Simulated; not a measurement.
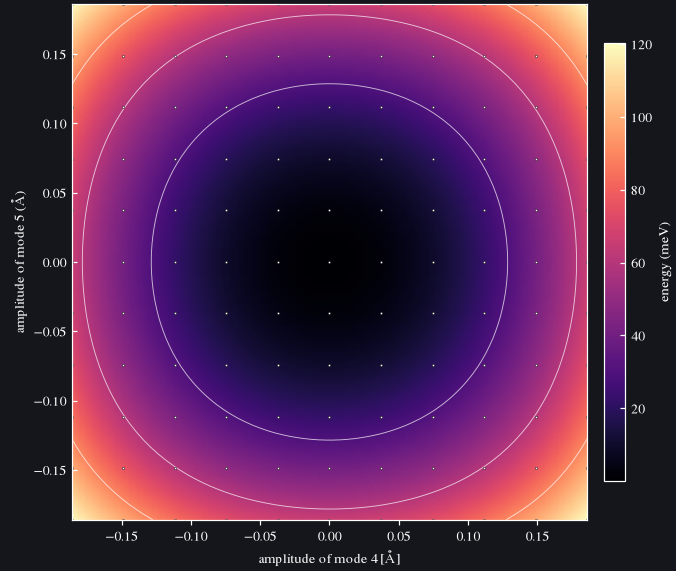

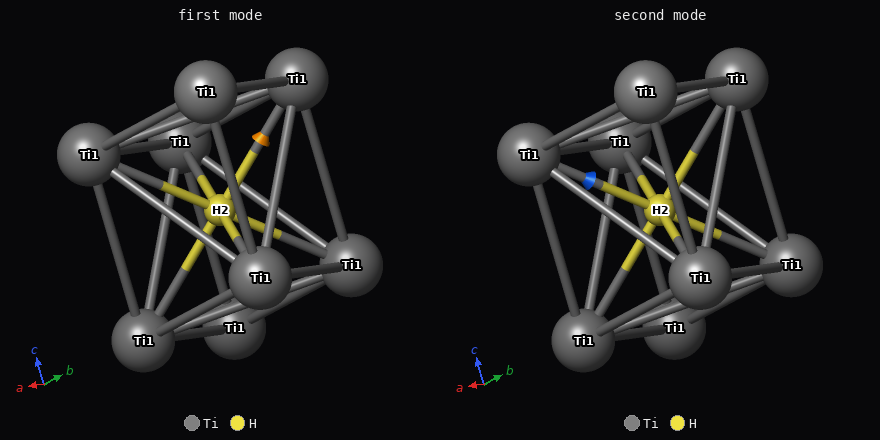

Energy landscape of TiH (Fm-3m, No. 225; 2 atoms in the cell). 
- The energy is mapped over two normal modes frozen in (zone-centre modes of the 2-atom cell of this scan).
- Coordinates scanned: (1) amplitude of mode 4 (959 cm⁻¹), largest displacement; (2) amplitude of mode 5 (959 cm⁻¹), largest displacement.
- Nothing is relaxed (the cell and all other modes fixed).
- The scan uses an 11 × 11 grid; 21 points were computed and 100 follow by symmetry.
- Points are written as (first, second).
- Energies: meV per cell, counted from the lowest grid point.
- All numbers below come from DFT LDA, scalar-relativistic, plane waves, PAW. Settings: cutoff 520 eV, k-mesh 18×18×18, gaussian smearing 0.15 eV, no spin polarisation.

The picture shows a smooth colour map with a few white contour lines, dots at the grid points. Between grid points the surface is interpolated. The second picture is the structure at the lowest point

What does the map say about the system?

The lowest grid point is at (0.000 Å, 0.000 Å). It is the only kind of minimum in the scanned range. The highest grid point, (−0.186 Å, −0.186 Å), lies 120 meV above the lowest.

Grid values (meV):

```
second ↓, first →  −0.186  −0.149  −0.112  −0.074  −0.037  0.000  0.037  0.074  0.112  0.149  0.186
            0.186     120      99      84      74      68     66     68     74     84     99    120
            0.149      99      77      61      49      43     41     43     49     61     77     99
            0.112      84      61      43      31      25     22     25     31     43     61     84
            0.074      74      49      31      19      12     10     12     19     31     49     74
            0.037      68      43      25      12       5      2      5     12     25     43     68
            0.000      66      41      22      10       2      0      2     10     22     41     66
           −0.037      68      43      25      12       5      2      5     12     25     43     68
           −0.074      74      49      31      19      12     10     12     19     31     49     74
           −0.112      84      61      43      31      25     22     25     31     43     61     84
           −0.149      99      77      61      49      43     41     43     49     61     77     99
           −0.186     120      99      84      74      68     66     68     74     84     99    120
```

Time for the 21 points that were run: 3.6 min on 1 thread of AMD EPYC 9R45 96-Core Processor (Zen 5) (shared host).
